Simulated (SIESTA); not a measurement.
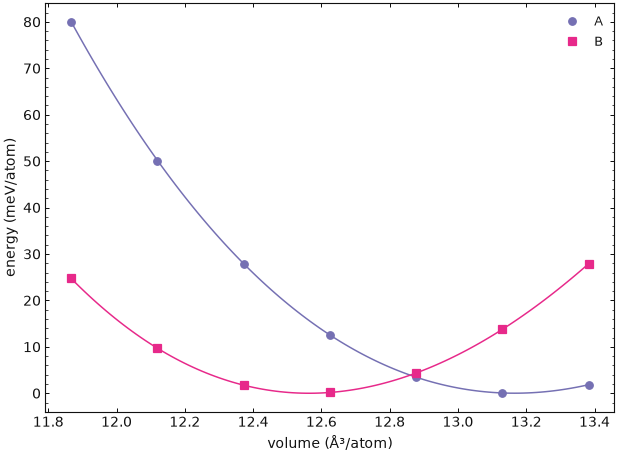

The figure compares two calculations of the energy against volume, each curve from its own zero. The first is for SiO₂, space group P3_121 (No. 152).

The cell holds 9 atoms.

Method: DFT in numerical atomic orbitals with pseudopotentials, no spin polarisation; energies at scaled volumes of the given cell, shape and fractions fixed, counted from the fit's minimum, third-order Birch-Murnaghan fit (SIESTA 5.4.2). Level: PBE.

k mesh 6×6×5; occupations Fermi–Dirac; smearing width 0.05 eV; potentials PseudoDojo 0.4 standard, converted to PSML, two zetas on semicore shells; program settings basis DZP, mesh cutoff 800 Ry.

In the second, the level changes from PBE to LDA. The second calculation uses k mesh 4×4×4.

Question: Which of A and B is the second calculation, and what did the change do?

Answer: B. The equilibrium volume falls from 13.17 to 12.56 Å³/atom (−4.6 %) and the bulk modulus rises from 169 to 186 GPa (+10 %). As usual, the local density approximation binds more tightly than this gradient-corrected functional.

For both, limits of the calculation: mulliken charges of long orbitals; the atomic fractions, and in a volume scan the shape, are frozen while scaling, which makes layered, chain and framework solids too stiff.

V0 and the bulk modulus come from third-order Birch–Murnaghan fits.

Wall-clock times with 9 atoms in the input: LDA single point (7 runs), 88 s to 1.8 min each; PBE single point (7 runs), 95 s to 1.9 min each; LDA equation of state, 11 min; PBE equation of state, 12 min. They ran on one thread of Arm Neoverse V1 or Arm Neoverse V2. The times give a sense of scale, and aren't a controlled comparison. The hosts were shared with other jobs, which can slow a run.
